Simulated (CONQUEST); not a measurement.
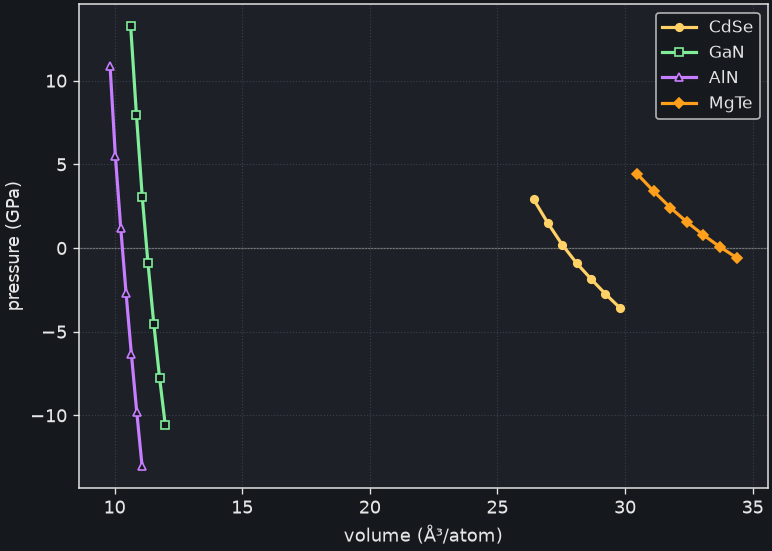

The figure shows the pressure against volume, with one curve for each compound, for AlN, CdSe, GaN and MgTe (all in space group P6_3mc (No. 186)).

Calculation (CONQUEST 1.3): DFT in numerical atomic orbitals with pseudopotentials, no spin polarisation; energies at scaled volumes of the given cell, shape and fractions fixed, counted from the fit's minimum, third-order Birch-Murnaghan fit. Level: LDA.

- occupations: Fermi–Dirac
- smearing width: 0.05 eV
- potentials: PseudoDojo NC LDA

Settings that differ: CdSe: k mesh 6×4×4; GaN: k mesh 6×4×4; AlN: k mesh 9×6×5; MgTe: k mesh 6×4×4.

### Order the curves by fitted equilibrium volume, smallest first.

AlN 10.308, GaN 11.255, CdSe 27.647, MgTe 33.789 Å³/atom.

### For CdSe: read off the course of the pressure.

It falls from 2.91 GPa at volume 26.42 Å³/atom to −3.57 GPa at 29.79 Å³/atom, and changes sign near 27.64 Å³/atom.

### For GaN: what does the pressure do across the range?

It falls from 13.24 GPa at volume 10.63 Å³/atom to −10.61 GPa at 11.99 Å³/atom, and changes sign near 11.26 Å³/atom.

### For AlN: how does the pressure vary with volume?

It falls from 10.87 GPa at volume 9.82 Å³/atom to −13.03 GPa at 11.08 Å³/atom, and changes sign near 10.31 Å³/atom.

### For MgTe: what does the pressure do across the range?

It falls from 4.42 GPa at volume 30.48 Å³/atom to −0.58 GPa at 34.37 Å³/atom, and changes sign near 33.78 Å³/atom.

Note: the atomic fractions, and in a volume scan the shape, are frozen while scaling, which makes layered, chain and framework solids too stiff.

Cost: 4 timed runs behind this (LDA equation of state) took 7.2 to 30 min of wall time each, on one thread of various AMD EPYC and Intel Xeon processors. The hosts were shared, so the times are rough.
